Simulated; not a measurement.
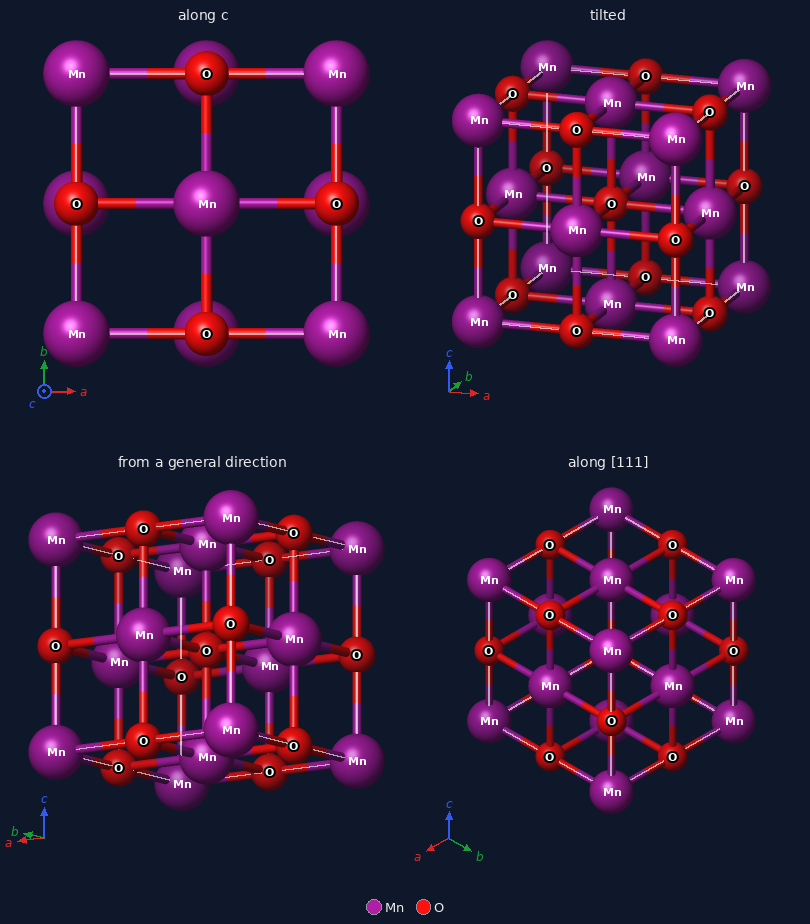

View along the c axis, slightly off an axis, from a general direction and along [111], drawn as a ball-and-stick model. The edges of the conventional unit cell are marked.

Lattice: a = 4.53 Å, b = 4.53 Å, c = 4.53 Å, α = 90.00°, β = 90.00°, γ = 90.00°.

Question: Work out the formula from the picture.

Answer: MnO. The cell holds 4 Mn, 4 O, counting shared atoms by their share.

Question: What kind of lattice is this?

Answer: Face-centred cubic.

Question: What structure family is shown?

Answer: Rock salt (NaCl type).

Question: What is O bonded to?

Answer: Each O has six Mn in an octahedral arrangement at about 2.3 Å.

The initial geometry was a structure as deposited in the Crystallography Open Database. Earlier steps of the study, as a rule a relaxation of our own, may have changed the cell and positions, so they can lie some per cent off the listed ones. A calculation with the program used it as input.

Run time: a run of the PBE+U single point behind this (4 atoms in its input) needed 4.1 s (wall time) on 4 threads of Arm Neoverse V2, with a peak memory of 0.59 GiB. The host was shared, so the time is rough. The program was a development build.
